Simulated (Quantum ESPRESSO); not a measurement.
## Electronic-structure run of Ti$_{2}$C

System: Ti$_{2}$C (R-3m, 3 atoms in the cell).
Method: Kohn-Sham DFT of a periodic cell, LDA, GBRV 1.5 LDA, no spin polarisation (Quantum ESPRESSO 7.5).

The structure derives from a Materials Project entry.

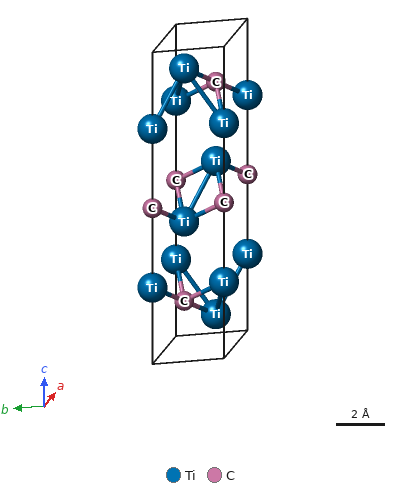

*The structure (ball-and-stick view of the cell 3 times as large as that of the calculation, set on its symmetry axes, seen at an oblique angle). An atom can appear more than once, as a periodic image.*

Results in brief:

```json
{"quantity": "outcome", "value": "converged"}
{"quantity": "space group (tolerance 0.01 Å)", "value": "R-3m (166)"}
{"quantity": "electrons treated", "value": "28"}
{"quantity": "free energy", "value": "−3403.6183 eV"}
{"quantity": "Fermi energy", "value": "12.987 eV"}
{"quantity": "gap on the k-point mesh", "value": "none (metallic)"}
{"quantity": "pressure", "value": "−9.10 GPa"}
{"quantity": "largest force (length of the vector)", "value": "0.354 eV/Å"}
{"quantity": "hardware", "value": "2 threads of Intel Xeon (Granite Rapids), 32 GiB of memory available, shared host"}
{"quantity": "wall time", "value": "71 s (CPU time 2.4 min)"}
{"quantity": "peak memory", "value": "0.28 GiB"}
```

Notes on the run: negative rho. The cell is under a tension of 9.1 GPa at this level, so it is not at its volume of zero pressure.

The input:
```
&CONTROL
  calculation = 'scf'
  prefix = 'pwscf'
  outdir = './tmp'
  pseudo_dir = './pseudo'
  tprnfor = .true.
  tstress = .true.
  disk_io = 'low'
/
&SYSTEM
  ibrav = 0
  celldm(1) = 8
  nat = 3
  ntyp = 2
  ecutwfc = 45
  ecutrho = 360
  nbnd = 21
  occupations = 'smearing'
  smearing = 'fd'
  degauss = 0.00367493
/
&ELECTRONS
  conv_thr = 6d-10
  electron_maxstep = 120
  mixing_beta = 0.5
/
ATOMIC_SPECIES
Ti    47.8670 ti_lda_v1.4.uspp.F.UPF
C     12.0110 c_lda_v1.2.uspp.F.UPF
CELL_PARAMETERS alat
  0.3639372003499   0.2101192405806   1.1370883310493
 -0.3639372003499   0.2101192405806   1.1370883310493
  0.0000000000000  -0.4202384811848   1.1370883310493
ATOMIC_POSITIONS crystal
Ti     0.7545021700    0.7545021700    0.7545021700
Ti     0.2454978300    0.2454978300    0.2454978300
C      0.5000000000    0.5000000000    0.5000000000
K_POINTS automatic
10 10 10 0 0 0
```

File bands.in:
```
&CONTROL
  calculation = 'bands'
  prefix = 'pwscf'
  outdir = './tmp'
  pseudo_dir = './pseudo'
  disk_io = 'low'
  verbosity = 'high'
/
&SYSTEM
  ibrav = 0
  celldm(1) = 8
  nat = 3
  ntyp = 2
  ecutwfc = 45
  ecutrho = 360
  nbnd = 21
  occupations = 'smearing'
  smearing = 'fd'
  degauss = 0.00367493
/
&ELECTRONS
  conv_thr = 1d-08
  electron_maxstep = 120
  mixing_beta = 0.5
  diago_full_acc = .true.
  startingwfc = 'random'
/
ATOMIC_SPECIES
Ti    47.8670 ti_lda_v1.4.uspp.F.UPF
C     12.0110 c_lda_v1.2.uspp.F.UPF
CELL_PARAMETERS alat
  0.3639372003499   0.2101192405806   1.1370883310493
 -0.3639372003499   0.2101192405806   1.1370883310493
  0.0000000000000  -0.4202384811848   1.1370883310493
ATOMIC_POSITIONS crystal
Ti     0.7545021700    0.7545021700    0.7545021700
Ti     0.2454978300    0.2454978300    0.2454978300
C      0.5000000000    0.5000000000    0.5000000000
K_POINTS crystal
60
 0.0000000000  0.0000000000  0.0000000000 1
 0.0625000000  0.0000000000  0.0000000000 1
 0.1250000000  0.0000000000  0.0000000000 1
 0.1875000000  0.0000000000  0.0000000000 1
 0.2500000000  0.0000000000  0.0000000000 1
 0.3125000000  0.0000000000  0.0000000000 1
 0.3750000000  0.0000000000  0.0000000000 1
 0.4375000000  0.0000000000  0.0000000000 1
 0.5000000000  0.0000000000  0.0000000000 1
 0.5000000000  0.0378861690 -0.0378861690 1
 0.5000000000  0.0757723380 -0.0757723380 1
 0.5000000000  0.1136585070 -0.1136585070 1
 0.5000000000  0.1515446761 -0.1515446761 1
 0.5000000000  0.1894308451 -0.1894308451 1
 0.8105691549  0.5000000000  0.1894308451 1
 0.7760614711  0.5000000000  0.2239385289 1
 0.7415537872  0.5000000000  0.2584462128 1
 0.7070461033  0.5000000000  0.2929538967 1
 0.6725384194  0.5000000000  0.3274615806 1
 0.6380307355  0.5000000000  0.3619692645 1
 0.6035230516  0.5000000000  0.3964769484 1
 0.5690153678  0.5000000000  0.4309846322 1
 0.5345076839  0.5000000000  0.4654923161 1
 0.5000000000  0.5000000000  0.5000000000 1
 0.3750000000  0.3750000000  0.3750000000 1
 0.2500000000  0.2500000000  0.2500000000 1
 0.1250000000  0.1250000000  0.1250000000 1
 0.0000000000  0.0000000000  0.0000000000 1
 0.0313377657  0.0000000000 -0.0313377657 1
 0.0626755314  0.0000000000 -0.0626755314 1
 0.0940132971  0.0000000000 -0.0940132971 1
 0.1253510627  0.0000000000 -0.1253510627 1
 0.1566888284  0.0000000000 -0.1566888284 1
 0.1880265941  0.0000000000 -0.1880265941 1
 0.2193643598  0.0000000000 -0.2193643598 1
 0.2507021255  0.0000000000 -0.2507021255 1
 0.2820398912  0.0000000000 -0.2820398912 1
 0.3133776568  0.0000000000 -0.3133776568 1
 0.3447154225  0.0000000000 -0.3447154225 1
 0.6552845775  0.3447154225  0.0000000000 1
 0.6242276620  0.3757723380  0.0000000000 1
 0.5931707465  0.4068292535  0.0000000000 1
 0.5621138310  0.4378861690  0.0000000000 1
 0.5310569155  0.4689430845  0.0000000000 1
 0.5000000000  0.5000000000  0.0000000000 1
 0.6552845775  0.6552845775  0.1894308451 1
 0.6397561197  0.6397561197  0.2204877606 1
 0.6242276620  0.6242276620  0.2515446761 1
 0.6086992042  0.6086992042  0.2826015915 1
 0.5931707465  0.5931707465  0.3136585070 1
 0.5776422887  0.5776422887  0.3447154225 1
 0.5621138310  0.5621138310  0.3757723380 1
 0.5465853732  0.5465853732  0.4068292535 1
 0.5310569155  0.5310569155  0.4378861690 1
 0.5155284577  0.5155284577  0.4689430845 1
 0.5000000000  0.5000000000  0.5000000000 1
 0.5000000000  0.0000000000  0.0000000000 1
 0.6035230516  0.1149051408  0.1149051408 1
 0.7070461033  0.2298102817  0.2298102817 1
 0.8105691549  0.3447154225  0.3447154225 1
```

Launch command:
```bash
OMP_NUM_THREADS=1 mpirun -n 2 pw.x -nk 2 -in pw.in > pw.out
OMP_NUM_THREADS=1 mpirun -n 2 pw.x -nk 2 -in bands.in > bands.out
```

Output:
```
This program is part of the open-source Quantum ESPRESSO suite
     for quantum simulation of materials; please cite
         "P. Giannozzi et al., J. Phys.:Condens. Matter 21 395502 (2009);
         "P. Giannozzi et al., J. Phys.:Condens. Matter 29 465901 (2017);
         "P. Giannozzi et al., J. Chem. Phys. 152 154105 (2020);
          URL
     in publications or presentations arising from this work. More details at

     Message from routine setup:
     using ibrav=0 with symmetry is DISCOURAGED, use correct ibrav instead

     K-points division:     npool     =       2
     Subspace diagonalization in iterative solution of the eigenvalue problem:
     a serial algorithm will be used

     G-vector sticks info
     --------------------
     sticks:   dense  smooth     PW     G-vecs:    dense   smooth      PW
     Sum        1547     775    261                30889    10959    2153

     Using Slab Decomposition

     bravais-lattice index     =            0
     lattice parameter (alat)  =       8.0000  a.u.
     unit-cell volume          =     267.1208 (a.u.)^3
     number of atoms/cell      =            3
     number of atomic types    =            2
     number of electrons       =        28.00
     number of Kohn-Sham states=           21
     kinetic-energy cutoff     =      45.0000  Ry
     charge density cutoff     =     360.0000  Ry
     scf convergence threshold =      6.0E-10
     mixing beta               =       0.5000
     number of iterations used =            8  plain     mixing
     Exchange-correlation= SLA  PZ   NOGX NOGC
                           (   1   1   0   0   0   0   0)

     celldm(1)=   8.000000  celldm(2)=   0.000000  celldm(3)=   0.000000
     celldm(4)=   0.000000  celldm(5)=   0.000000  celldm(6)=   0.000000

     crystal axes: (cart. coord. in units of alat)
               a(1) = (   0.363937   0.210119   1.137088 )
               a(2) = (  -0.363937   0.210119   1.137088 )
               a(3) = (   0.000000  -0.420238   1.137088 )

     reciprocal axes: (cart. coord. in units 2 pi/alat)
               b(1) = (  1.373863  0.793200  0.293146 )
               b(2) = ( -1.373863  0.793200  0.293146 )
               b(3) = (  0.000000 -1.586401  0.293146 )

     PseudoPot. # 1 for Ti read from file:
     ti_lda_v1.4.uspp.F.UPF
     Pseudo is Ultrasoft + core correction, Zval = 12.0
     Generated by new atomic code, or converted to UPF format
     Using radial grid of  851 points,  6 beta functions with:
                l(1) =   0
                l(2) =   0
                l(3) =   1
                l(4) =   1
                l(5) =   2
                l(6) =   2
     Q(r) pseudized with  6 coefficients,  rinner =    1.000   1.000   1.000
                                                       1.000   1.000

     PseudoPot. # 2 for C  read from file:
     c_lda_v1.2.uspp.F.UPF
     Pseudo is Ultrasoft + core correction, Zval =  4.0
     Generated by new atomic code, or converted to UPF format
     Using radial grid of  721 points,  4 beta functions with:
                l(1) =   0
                l(2) =   0
                l(3) =   1
                l(4) =   1
     Q(r) pseudized with  8 coefficients,  rinner =    1.100   1.100   1.100

     atomic species   valence    mass     pseudopotential
     Ti               12.00    47.86700     Ti( 1.00)
     C                 4.00    12.01100     C ( 1.00)

     12 Sym. Ops., with inversion, found

   Cartesian axes

     site n.     atom                  positions (alat units)
         1        Ti     tau(   1) = (  -0.0000000  -0.0000000   2.5738068  )
         2        Ti     tau(   2) = (  -0.0000000  -0.0000000   0.8374582  )
         3        C      tau(   3) = (   0.0000000  -0.0000000   1.7056325  )

     number of k points=   116  Fermi-Dirac smearing, width (Ry)=  0.0037

     Number of k-points >= 100: set verbosity='high' to print them.

     Dense  grid:    30889 G-vectors     FFT dimensions: (  60,  60,  60)

     Smooth grid:    10959 G-vectors     FFT dimensions: (  45,  45,  45)

     Check: negative core charge=   -0.000015

     Initial potential from superposition of free atoms

     starting charge      25.9999, renormalised to      28.0000

     negative rho (up, down):  1.666E-03 0.000E+00
     Starting wfcs are   24 randomized atomic wfcs

     Self-consistent Calculation

     iteration #  1     ecut=    45.00 Ry     beta= 0.50
     Davidson diagonalization with overlap
     ethr =  1.00E-02,  avg # of iterations =  3.0

     negative rho (up, down):  2.007E-03 0.000E+00

     total energy              =    -249.52513427 Ry
     estimated scf accuracy    <       1.68831570 Ry

     iteration #  2     ecut=    45.00 Ry     beta= 0.50
     Davidson diagonalization with overlap
     ethr =  6.03E-03,  avg # of iterations =  3.6

     negative rho (up, down):  1.425E-03 0.000E+00

     total energy              =    -249.87767840 Ry
     estimated scf accuracy    <       1.42076195 Ry

     iteration #  3     ecut=    45.00 Ry     beta= 0.50
     Davidson diagonalization with overlap
     ethr =  5.07E-03,  avg # of iterations =  2.9

     negative rho (up, down):  1.230E-03 0.000E+00

     total energy              =    -250.15590823 Ry
     estimated scf accuracy    <       0.03090643 Ry

     iteration #  4     ecut=    45.00 Ry     beta= 0.50
     Davidson diagonalization with overlap
     ethr =  1.10E-04,  avg # of iterations =  2.6

     negative rho (up, down):  1.056E-03 0.000E+00

     total energy              =    -250.15978964 Ry
     estimated scf accuracy    <       0.00566762 Ry

     iteration #  5     ecut=    45.00 Ry     beta= 0.50
     Davidson diagonalization with overlap
     ethr =  2.02E-05,  avg # of iterations =  3.9

     negative rho (up, down):  9.749E-04 0.000E+00

     total energy              =    -250.16106935 Ry
     estimated scf accuracy    <       0.00089747 Ry

     iteration #  6     ecut=    45.00 Ry     beta= 0.50
     Davidson diagonalization with overlap
     ethr =  3.21E-06,  avg # of iterations =  4.2

     negative rho (up, down):  9.598E-04 0.000E+00

     total energy              =    -250.16129105 Ry
     estimated scf accuracy    <       0.00020640 Ry

     iteration #  7     ecut=    45.00 Ry     beta= 0.50
     Davidson diagonalization with overlap
     ethr =  7.37E-07,  avg # of iterations =  3.1

     negative rho (up, down):  9.516E-04 0.000E+00

     total energy              =    -250.16133168 Ry
     estimated scf accuracy    <       0.00000292 Ry

     iteration #  8     ecut=    45.00 Ry     beta= 0.50
     Davidson diagonalization with overlap
     ethr =  1.04E-08,  avg # of iterations =  2.7

     negative rho (up, down):  9.514E-04 0.000E+00

     total energy              =    -250.16133194 Ry
     estimated scf accuracy    <       0.00000150 Ry

     iteration #  9     ecut=    45.00 Ry     beta= 0.50
     Davidson diagonalization with overlap
     ethr =  5.36E-09,  avg # of iterations =  2.5

     negative rho (up, down):  9.514E-04 0.000E+00

     total energy              =    -250.16133184 Ry
     estimated scf accuracy    <       0.00000008 Ry

     iteration # 10     ecut=    45.00 Ry     beta= 0.50
     Davidson diagonalization with overlap
     ethr =  2.86E-10,  avg # of iterations =  4.0

     negative rho (up, down):  9.513E-04 0.000E+00

     total energy              =    -250.16133187 Ry
     estimated scf accuracy    <          9.1E-09 Ry

     iteration # 11     ecut=    45.00 Ry     beta= 0.50
     Davidson diagonalization with overlap
     ethr =  3.27E-11,  avg # of iterations =  2.0

     negative rho (up, down):  9.513E-04 0.000E+00

     total energy              =    -250.16133187 Ry
     estimated scf accuracy    <          3.2E-09 Ry

     iteration # 12     ecut=    45.00 Ry     beta= 0.50
     Davidson diagonalization with overlap
     ethr =  1.14E-11,  avg # of iterations =  2.6

     negative rho (up, down):  9.513E-04 0.000E+00

     End of self-consistent calculation

     Number of k-points >= 100: set verbosity='high' to print the bands.

     the Fermi energy is    12.9871 ev

!    total energy              =    -250.16133187 Ry
     estimated scf accuracy    <          3.0E-10 Ry
     smearing contrib. (-TS)   =      -0.00126231 Ry
     internal energy E=F+TS    =    -250.16006956 Ry

     The total energy is F=E-TS. E is the sum of the following terms:
     one-electron contribution =     -83.69210668 Ry
     hartree contribution      =      52.70314834 Ry
     xc contribution           =     -39.34634467 Ry
     ewald contribution        =    -179.82476655 Ry

     convergence has been achieved in  12 iterations

     negative rho (up, down):  9.513E-04 0.000E+00

     Forces acting on atoms (cartesian axes, Ry/au):

     atom    1 type  1   force =    -0.00000000   -0.00000000    0.01375712
     atom    2 type  1   force =     0.00000000    0.00000000   -0.01375712
     atom    3 type  2   force =     0.00000000    0.00000000    0.00000000

     Total force =     0.019456     Total SCF correction =     0.000012

     Computing stress (Cartesian axis) and pressure

     negative rho (up, down):  9.513E-04 0.000E+00
          total   stress  (Ry/bohr**3)                   (kbar)     P=      -90.97
  -0.00063610   0.00000000   0.00000000          -93.57        0.00        0.00
  -0.00000000  -0.00063610  -0.00000000           -0.00      -93.57       -0.00
   0.00000000  -0.00000000  -0.00058299            0.00       -0.00      -85.76

=------------------------------------------------------------------------------=
   JOB DONE.
=------------------------------------------------------------------------------=
```

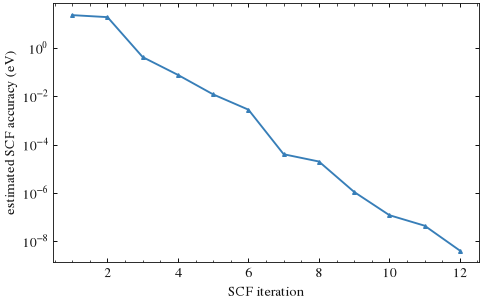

*Convergence of the self-consistent field: estimated SCF accuracy against the iteration.*

The field takes 12 iterations in all.

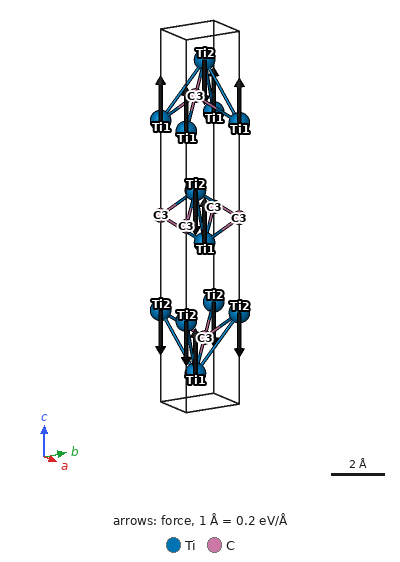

*Forces on the atoms as black arrows (ball-and-stick view of the cell 3 times as large as that of the calculation, set on its symmetry axes, seen slightly off an axis; atoms are numbered from 1 in the order of the input).*

The largest act on Ti1, Ti2 (0.35 eV/Å). The geometry is not a stationary point of this energy.
